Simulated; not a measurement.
System: LiC, space group Immm (No. 71), 4 atoms in the primitive cell, relaxed with r2SCAN; a = 4.03 Å, b = 4.03 Å, c = 4.03 Å, α = 126.78°, β = 106.53°, γ = 96.70°. Starting point: r2SCAN, norm-conserving set, no spin polarisation, no spin-orbit coupling, 6×6×6 k mesh, 1200 eV cutoff, fixed occupations. Many-body step: G0W0 with empty bands 345, screening cutoff 220 eV and frequency treatment contour deformation.

In r2SCAN the smallest gap over these k points is 3.81 eV, with direct gaps of 3.98 eV at Γ, 4.03 eV at T and 4.40 eV at (0.17, 0.17, 0.33).

What does G0W0 give?

Answer. Over the k points that were corrected, the smallest gap goes from 3.81 eV in r2SCAN ((0.17, 0.17, 0.33) to Γ) to 5.87 eV in G0W0 ((0.17, 0.17, 0.33) to T), a change of +2.06 eV (+54 %). Counted from the valence top, the lowest empty level moves by +2.22 eV at Γ, +1.98 eV at T and +2.06 eV at (0.17, 0.17, 0.33); over the 37 points that were corrected the shifts run from +1.98 to +2.35 eV: a spread of 0.37 eV on a mean of 2.20 eV, so one scissor shift describes this level only roughly. The top filled level also moves against the valence top, by −0.10 eV at R. The quasiparticle weight (renormalisation factor) lies between 0.76 and 0.82 for the top filled and first empty levels.

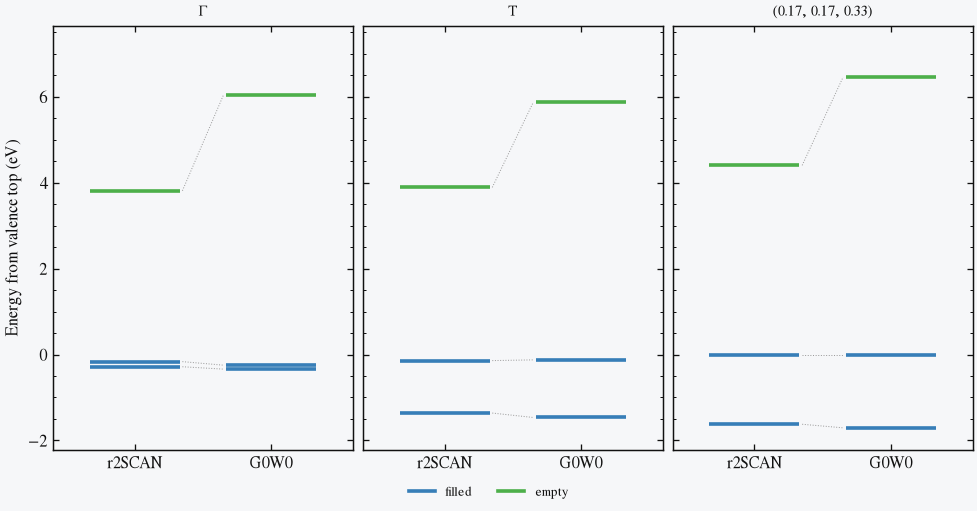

Levels at Γ, T and (0.17, 0.17, 0.33) in r2SCAN and in G0W0, each set counted from its own valence top. Only the states that were corrected are drawn, so degenerate partners can be missing. In reduced coordinates of the cell that was run, T is (0, 0, 0.5).

| k point | r2SCAN direct gap (eV) | G0W0 direct gap (eV) |
| --- | --- | --- |
| Γ | 3.98 | 6.28 |
| T | 4.03 | 5.99 |
| (0.17, 0.17, 0.33) | 4.40 | 6.46 |

The potentials were made for another functional. The cell comes from a database of computed structures, and whether it is the stable form of this composition wasn't checked. Bands, cutoffs and mesh are finite, so these values aren't at the basis limit.

Cost: the run behind this (4 atoms in its input) took 2.4 min (wall time) on one NVIDIA H100 GPU, with 2 threads of AMD EPYC 7R13 (Zen 3). The host was shared, and the program was a development build.
